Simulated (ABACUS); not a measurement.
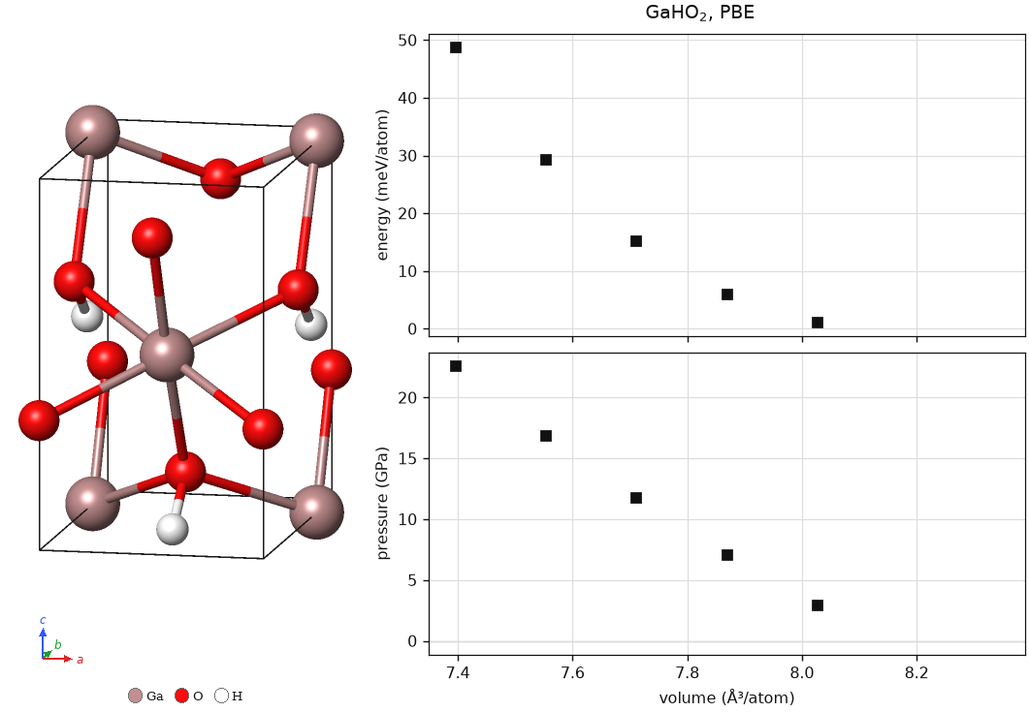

The picture above shows the energy and pressure against volume for GaHO₂, space group Pmn2_1 (No. 31). The conventional cell is drawn beside the plot.

The given structure:
```cif
data_structure
_symmetry_space_group_name_H-M 'P 1'
_symmetry_Int_Tables_number 1
_cell_length_a 2.9647
_cell_length_b 4.3336
_cell_length_c 4.9001
_cell_angle_alpha 90.000
_cell_angle_beta 90.000
_cell_angle_gamma 90.000
_cell_volume 62.95
loop_
_atom_site_label
_atom_site_type_symbol
_atom_site_fract_x
_atom_site_fract_y
_atom_site_fract_z
_atom_site_occupancy
Ga1 Ga 0.00000 0.77525 0.00125 1
Ga2 Ga 0.50000 0.22475 0.50125 1
O1 O 0.50000 0.00880 0.85026 1
O2 O 0.00000 0.99120 0.35026 1
O3 O 0.50000 0.49504 0.14305 1
O4 O 0.00000 0.50496 0.64305 1
H1 H 0.00000 0.69493 0.51875 1
H2 H 0.50000 0.30507 0.01875 1
```

Computed with ABACUS 3.10.1: DFT in plane waves or numerical atomic orbitals with pseudopotentials, no spin polarisation; energies at scaled volumes of the given cell, shape and fractions fixed, counted from the fit's minimum, third-order Birch-Murnaghan fit. Level: PBE.

```tsv
setting	value
k mesh	9×6×6
occupations	Fermi–Dirac
smearing width	0.05 eV
potentials	PseudoDojo NC SR 0.4.1 PBE standard
wave cutoff	1143 eV
density cutoff	4572 eV
program settings	basis pw
```

The points at volume 8.1840 Å³/atom and 8.3414 Å³/atom are left out of the plot. What values does the calculation give there?

```tsv
volume (Å³/atom)	energy (meV/atom)	pressure (GPa)
8.1840	0.09	-0.88
8.3414	2.60	-4.27
```

Note: the atomic fractions, and in a volume scan the shape, are frozen while scaling, which makes layered, chain and framework solids too stiff.

Cost: 8 timed runs behind this (PBE equation of state; inputs of 8 atoms) took 26 s to 3.5 min of wall time each (median 31 s), on 4 MPI ranks of AMD EPYC 9R45 (Zen 5). Launch command: `OMP_NUM_THREADS=1 mpirun -np 4 abacus > log`. The hosts were shared with other jobs.
